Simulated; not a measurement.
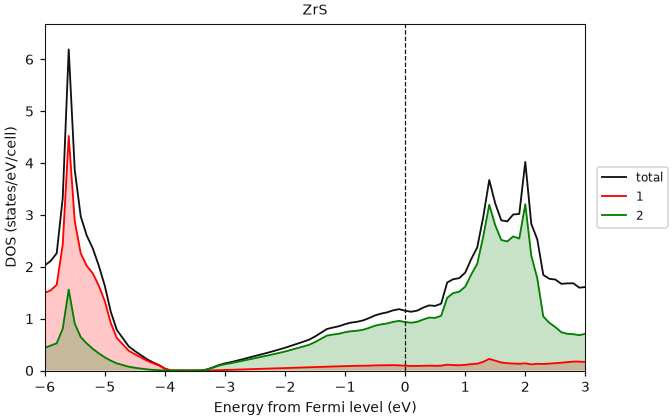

Density of states. Energies are counted from the Fermi level. The partial curves are projected on Löwdin-orthogonalised atomic shells.

System: rocksalt ZrS, space group Fm-3m, 2 atoms in the primitive cell; cubic a = 5.250 Å.

Level of theory: PBEsol, Zr d U = 8 eV, built-in PAW, no spin polarisation, no spin-orbit coupling, 9×9×9 k mesh in the self-consistent step, 420 eV cutoff, Fermi-Dirac smearing of 0.05 eV.

Assign each number in the legend. The candidates: S p, Zr d.

Answer. 1 is S p; 2 is Zr d.

Metal or insulator, and how many states lie at the Fermi level?

Answer. It is a metal. The density of states at the Fermi level is about 1.2 per eV and cell (mean within 0.25 eV), or 0.58 per atom.

The density of states comes from the program's own step for it, whose mesh and broadening can differ from those of the self-consistent step. The PAW data sets were made with another functional. The cell is at 4 GPa in this functional.

The run behind this (2 atoms in its input) took 2.6 s of wall time on 2 threads of Intel Xeon 6975P-C (Granite Rapids), with a peak memory of 0.36 GiB. The host was shared with other jobs. The program was a development build.
